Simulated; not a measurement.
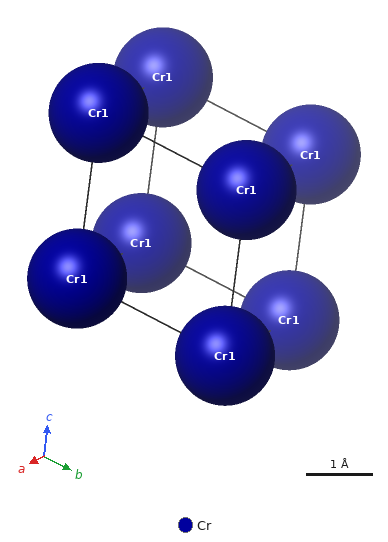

**Figure 1.** The input geometry of run 1 (spheres-only view of the cell of the calculation, seen slightly off an axis; atoms are numbered from 1 in the order of the input). An atom can appear more than once, as a periodic image.

## Two runs on Cr

System: Cr (1 atom in the cell).
Method of run 1: Kohn-Sham DFT of a periodic cell, PBE with D4, all-electron LAPW, scalar-relativistic, spin-polarised.

The structure derives from a Materials Project entry. Text and figures count atoms from 1; the logs count them from 0 in places.

Input file, run 1:
```yaml
crystal:
  lattice:
    - [-1.4844496776, 1.4844496776, 1.4844496776]
    - [1.4844496776, -1.4844496776, 1.4844496776]
    - [1.4844496776, 1.4844496776, -1.4844496776]
  atoms:
    - { symbol: Cr, position: [0.0, 0.0, 0.0], spin: 3.0 }
kpoints:
  mp_grid: { grid: [12, 12, 12] }
scf:
  occupations: { method: fermi_dirac, width: 0.05 }
hamiltonian:
  xc: pbe
  dispersion: d4
  pseudopotentials: { kind: all_electron, lapw: { basis_error: 0.001 } }
magnetization:
  spin_polarized: true
output:
  forces: true
  stress: true
relax:
  f_tol: 0.01
  max_steps: 60
  cell: {}
```

Launched with:
```bash
dft run input.yaml --threads 2 --pin off --max-ram 6144MiB --backend cpu --events-out ev --progress --plain --runs-dir out
```

Hardware: 2 threads of AMD EPYC (Zen 5), 16 GiB of memory available, shared host.

Output, shortened to warnings, some set-up lines, iterations and results (run 1):
```
WARN: the starting moments were not kept: the SCF closed with an absolute magnetisation of 1.0e-7 μB, where they sum to 3 μB in size (1 site). That is at most 0.1 of that sum. Measured as dr2_m measures the in/out step, that magnetisation stands 9.1e-16 eV from none, at or under the dr2_threshold of 1.0e-7 eV: it is no larger than a step whose dr2_m would equal this threshold. The system may hold …
Basis set: ecut = 297.82094937098077 eV, 141 PW (Γ), exchange–correlation at level 2
Symmetry: 48 space group operations
k-points: 72 of 1728
Initial density: superposition of atomic densities (chi_scale 0.1, normalization cell)
[...]
SCF iter   1: F=—  HF=-28594.163289 eV  |F-HF|=—  |Δ(HF+E_count)|=         —  Δρ=5.41e-2 (↑5.41e-2 ↓3.77e-2)  dr2=2.13e-1  dr2_m=1.81e-1  M=2.061 μB ∫|m|=2.062 μB  β_m=0.30  …
SCF iter   2: F=—  HF=-28596.343601 eV  |F-HF|=—  |Δ(HF+E_count)|=         —  Δρ=1.19e-1 (↑1.19e-1 ↓1.10e-1)  dr2=2.91e-2  dr2_m=1.56e0  M=0.132 μB ∫|m|=0.136 μB  β_m=1.00  …
SCF iter   3: F=—  HF=-28595.992270 eV  |F-HF|=—  |Δ(HF+E_count)|=   3.51e-1  Δρ=6.72e-3 (↑6.72e-3 ↓6.24e-3)  dr2=8.02e-3  dr2_m=2.04e-3  M=0.025 μB ∫|m|=0.030 μB  β_m=0.30  …
SCF iter   4: F=—  HF=-28596.025746 eV  |F-HF|=—  |Δ(HF+E_count)|=         —  Δρ=4.66e-3 (↑4.66e-3 ↓4.43e-3)  dr2=3.57e-3  dr2_m=1.14e-3  M=0.020 μB ∫|m|=0.024 μB  β_m=0.59  …
SCF iter   5: F=—  HF=-28596.059920 eV  |F-HF|=—  |Δ(HF+E_count)|=   3.42e-2  Δρ=1.24e-3 (↑1.10e-3 ↓1.24e-3)  dr2=2.86e-4  dr2_m=5.55e-5  M=0.006 μB ∫|m|=0.008 μB  β_m=0.51  …
[... 20 lines ...]
SCF iter   1: F=—  HF=-28596.252072 eV  |F-HF|=—  |Δ(HF+E_count)|=         —  Δρ=1.91e-6 (↑1.91e-6 ↓1.91e-6)  dr2=9.20e-10  dr2_m=1.33e-15  M=-0.000 μB ∫|m|=0.000 μB  …
SCF iter   2: F=—  HF=-28596.252072 eV  |F-HF|=—  |Δ(HF+E_count)|=   8.99e-9  Δρ=2.50e-7 (↑2.50e-7 ↓2.49e-7)  dr2=1.34e-11  dr2_m=3.05e-16  M=-0.000 μB ∫|m|=0.000 μB  …
SCF iter   3: F=-28596.252072 eV  HF=-28596.252072 eV  |F-HF|=2.33e-10  |Δ(HF+E_count)|=  8.73e-11  Δρ=1.03e-6 (↑1.03e-6 ↓1.03e-6)  dr2=2.73e-10  dr2_m=2.07e-16  M=-0.000 μB …
SCF 4 converged in 3 iterations: F = -28596.252072 eV  dr2 = 2.73e-10
relax step   4: F+E_penalty+E_count = -28596.25207226 eV  Δ(F+E_penalty+E_count) = -6.453e-7 eV  max|allowed force component| = 0.000e0 eV/Å  Δτ_max = 0.0000 Å  P = -0.014 …
basis re-selected at this cell: Δ(F+E_penalty+E_count) = -6.453e-7 eV, ΔP = +0.001 GPa vs the last step (what re-selecting the basis moved, after the strain that the cell walked since its last selection, with what the two solves' SCF thresholds leave and, on support functions, any second-order …
SCF converged after 3 iterations
Magnetization: -0.0000 μB (7.0000 up, 7.0000 down)
Absolute magnetization: 0.0000 μB (∫|ρ↑−ρ↓|)
Spin contamination: 0.0000 ħ² per cell (⟨S²⟩ above its minimum at these occupations)
Per-site moments (μB) at R_I (Å): [(-1.773194924226118e-9, 1.1865022123768576)]
Free energy (F): -28596.252072 eV
Harris-Foulkes:  -28596.252072 eV  (|F-HF|=2.33e-10)
Internal energy: -28596.248333 eV  (E = F + TS)
E sigma→0 (E₀):  -28596.250203 eV
Entropy (-TS):   -0.003739 eV (-3.739 meV/atom)
Fermi energy:    20.547635 eV
--- Per-component energies (eV) ---
  E_band       = -129.081196
  E_kinetic    = 28930.076957
  E_xc         = -1328.373384
  E_electrostatic = -56197.492748  (all electrons and nuclei)
  E_disp       = -0.459158  (pairwise vdW)
  E_smearing   = -0.003739  (= −TS)
  E_closure    = 0.000000  (closes the sum)
  E_atoms      = -28586.243230  (free atoms, spherical and without spin; not in F)
  Σ components = -28596.252072   (vs F -28596.252072, Δ=0.00e0)
  Basis errors (estimates in eV, not in F): energy 2.8e-4 per atom: plane waves 2.3e-4 (1.3e-4 summed), levels above the bands 2.2e-114, relativity 1.1e-8, radial functions 4.2e-5, core shells 3.2e-7; eigenvalues (radial functions only) 1.4e-6; not estimated: angular momenta, meshes, grids; target …
--- Forces (eV/Å), atoms counted from 1 ---
  atom   1  Cr    -0.00000000    -0.00000000     0.00000000
  max |Σ_I F_I| component: 8.38e-31 eV/Å
--- Stress (GPa, compression-positive) ---
       -0.013838      -0.000000      -0.000000
       -0.000000      -0.013838      -0.000000
       -0.000000      -0.000000      -0.013838
  P = ⅓ Tr σ = -0.0138 GPa (-0.138 kbar)
--- Relaxed structure (3 steps of the walk, 3 accepted, 1 SCFs on fresh bases) ---
  F+E_penalty+E_count = -28596.25207226 eV   max|allowed force component| = 0.000e0 eV/Å   (the final SCF, on the basis selected at the relaxed cell)
  cell:  # Å, volume = 11.2709 Å³
    - [-1.412427591582625, 1.412427591582625, 1.412427591582625]
    - [1.412427591582625, -1.412427591582625, 1.412427591582625]
[...]
```

For run 2 the input was changed thus:
```diff
-  xc: pbe
+  xc: rpbe
-  f_tol: 0.01
+  f_tol: 0.005
```

What does this change do to the results?

The total energies belong to different methods, so their difference says nothing on which is more stable or more accurate. The volume per atom goes from 11.27 to 11.24 Å³. The functional changes from PBE to RPBE. The SCF takes 27 iterations over all geometry steps against 22.

Output, shortened to warnings, some set-up lines, iterations and results (run 2):
```
WARN: the starting moments were not kept: the SCF closed with an absolute magnetisation of 6.4e-7 μB, where they sum to 3 μB in size (1 site). That is at most 0.1 of that sum. Measured as dr2_m measures the in/out step, that magnetisation stands 2.6e-14 eV from none, at or under the dr2_threshold of 1.0e-7 eV: it is no larger than a step whose dr2_m would equal this threshold. The system may hold …
Basis set: ecut = 298.23227741612516 eV, 141 PW (Γ), exchange–correlation at level 2
Symmetry: 48 space group operations
k-points: 72 of 1728
Initial density: superposition of atomic densities (chi_scale 0.1, normalization cell)
[...]
SCF iter   1: F=—  HF=-28599.095524 eV  |F-HF|=—  |Δ(HF+E_count)|=         —  Δρ=5.26e-2 (↑5.26e-2 ↓3.63e-2)  dr2=2.18e-1  dr2_m=1.63e-1  M=2.109 μB ∫|m|=2.109 μB  β_m=0.30  …
SCF iter   2: F=—  HF=-28601.290328 eV  |F-HF|=—  |Δ(HF+E_count)|=         —  Δρ=1.20e-1 (↑1.20e-1 ↓1.10e-1)  dr2=3.12e-2  dr2_m=1.58e0  M=0.138 μB ∫|m|=0.143 μB  β_m=1.00  …
SCF iter   3: F=—  HF=-28600.898543 eV  |F-HF|=—  |Δ(HF+E_count)|=   3.92e-1  Δρ=6.74e-3 (↑6.74e-3 ↓6.34e-3)  dr2=7.93e-3  dr2_m=2.16e-3  M=0.027 μB ∫|m|=0.035 μB  β_m=0.30  …
SCF iter   4: F=—  HF=-28600.932575 eV  |F-HF|=—  |Δ(HF+E_count)|=         —  Δρ=4.71e-3 (↑4.71e-3 ↓4.55e-3)  dr2=3.59e-3  dr2_m=1.21e-3  M=0.022 μB ∫|m|=0.029 μB  β_m=0.60  …
SCF iter   5: F=—  HF=-28600.969535 eV  |F-HF|=—  |Δ(HF+E_count)|=   3.70e-2  Δρ=1.31e-3 (↑1.09e-3 ↓1.31e-3)  dr2=3.14e-4  dr2_m=5.49e-5  M=0.006 μB ∫|m|=0.009 μB  β_m=0.51  …
[... 27 lines ...]
SCF iter   1: F=—  HF=-28601.164826 eV  |F-HF|=—  |Δ(HF+E_count)|=         —  Δρ=1.80e-6 (↑1.80e-6 ↓1.80e-6)  dr2=8.37e-10  dr2_m=2.93e-19  M=-0.000 μB ∫|m|=0.000 μB  …
SCF iter   2: F=—  HF=-28601.164826 eV  |F-HF|=—  |Δ(HF+E_count)|=   7.12e-9  Δρ=6.67e-7 (↑6.67e-7 ↓6.67e-7)  dr2=1.16e-10  dr2_m=4.93e-20  M=-0.000 μB ∫|m|=0.000 μB  …
SCF iter   3: F=-28601.164826 eV  HF=-28601.164826 eV  |F-HF|=7.28e-12  |Δ(HF+E_count)|=  2.40e-10  Δρ=2.81e-8 (↑2.81e-8 ↓2.81e-8)  dr2=2.00e-13  dr2_m=4.01e-22  M=-0.000 μB …
SCF 5 converged in 3 iterations: F = -28601.164826 eV  dr2 = 2.00e-13
relax step   5: F+E_penalty+E_count = -28601.16482588 eV  Δ(F+E_penalty+E_count) = +4.436e-7 eV  max|allowed force component| = 0.000e0 eV/Å  Δτ_max = 0.0000 Å  P = +0.000 …
basis re-selected at this cell: Δ(F+E_penalty+E_count) = +4.436e-7 eV, ΔP = -0.000 GPa vs the last step (what re-selecting the basis moved, after the strain that the cell walked since its last selection, with what the two solves' SCF thresholds leave and, on support functions, any second-order …
SCF converged after 3 iterations
Magnetization: -0.0000 μB (7.0000 up, 7.0000 down)
Absolute magnetization: 0.0000 μB (∫|ρ↑−ρ↓|)
Spin contamination: 0.0000 ħ² per cell (⟨S²⟩ above its minimum at these occupations)
Per-site moments (μB) at R_I (Å): [(-8.22275580958376e-12, 1.1854539887127504)]
Free energy (F): -28601.164826 eV
Harris-Foulkes:  -28601.164826 eV  (|F-HF|=7.28e-12)
Internal energy: -28601.161105 eV  (E = F + TS)
E sigma→0 (E₀):  -28601.162966 eV
Entropy (-TS):   -0.003720 eV (-3.720 meV/atom)
Fermi energy:    20.716091 eV
--- Per-component energies (eV) ---
  E_band       = -127.486032
  E_kinetic    = 28935.995323
  E_xc         = -1333.055665
  E_electrostatic = -56203.211479  (all electrons and nuclei)
  E_disp       = -0.889284  (pairwise vdW)
  E_smearing   = -0.003720  (= −TS)
  E_closure    = 0.000000  (closes the sum)
  E_atoms      = -28591.266337  (free atoms, spherical and without spin; not in F)
  Σ components = -28601.164826   (vs F -28601.164826, Δ=0.00e0)
  Basis errors (estimates in eV, not in F): energy 2.7e-4 per atom: plane waves 2.3e-4 (1.2e-4 summed), levels above the bands 3.4e-115, relativity 7.5e-9, radial functions 3.9e-5, core shells 3.3e-7; eigenvalues (radial functions only) 1.4e-6; not estimated: angular momenta, meshes, grids; target …
--- Forces (eV/Å), atoms counted from 1 ---
  atom   1  Cr    -0.00000000     0.00000000     0.00000000
  max |Σ_I F_I| component: 1.84e-30 eV/Å
--- Stress (GPa, compression-positive) ---
        0.000102      -0.000000       0.000000
       -0.000000       0.000102      -0.000000
        0.000000      -0.000000       0.000102
  P = ⅓ Tr σ = 0.0001 GPa (0.001 kbar)
--- Relaxed structure (4 steps of the walk, 4 accepted, 1 SCFs on fresh bases) ---
  F+E_penalty+E_count = -28601.16482588 eV   max|allowed force component| = 0.000e0 eV/Å   (the final SCF, on the basis selected at the relaxed cell)
  cell:  # Å, volume = 11.2411 Å³
    - [-1.4111797725647612, 1.4111797725647615, 1.4111797725647612]
    - [1.4111797725647612, -1.4111797725647615, 1.4111797725647612]
[...]
```

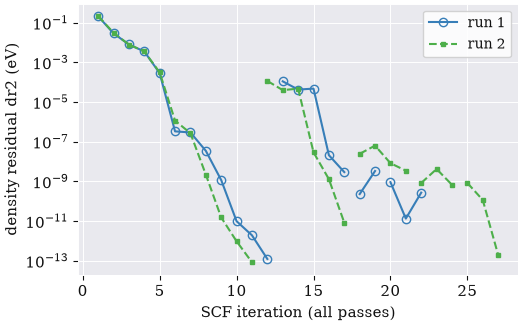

**Figure 2.** Convergence of the two runs: density residual dr2 against the SCF iteration. A break in a curve parts two SCF passes. Run 1 takes 22 iterations in all, and run 2 takes 27.

The two runs side by side:

| quantity | run 1 | run 2 |
| --- | --- | --- |
| outcome | converged | converged |
| free energy per atom (eV) | −28596.2521 | −28601.1648 |
| energy per atom, smearing taken to zero (eV) | −28596.2502 | −28601.1630 |
| net moment of the cell (μB) | 0.00 | 0.00 |
| absolute moment of the cell (μB) | 0.00 | 0.00 |
| pressure (GPa) | −0.01 | 0.00 |
| volume per atom (Å³) | 11.27 | 11.24 |
| largest force (eV/Å) | 0.000 | 0.000 |
| SCF iterations | 22 | 27 |
| irreducible k-points | 72 | 72 |
| wall time (shared host) | 6.9 s | 7.6 s |

For both runs: Warnings: starting moments were lost or changed.
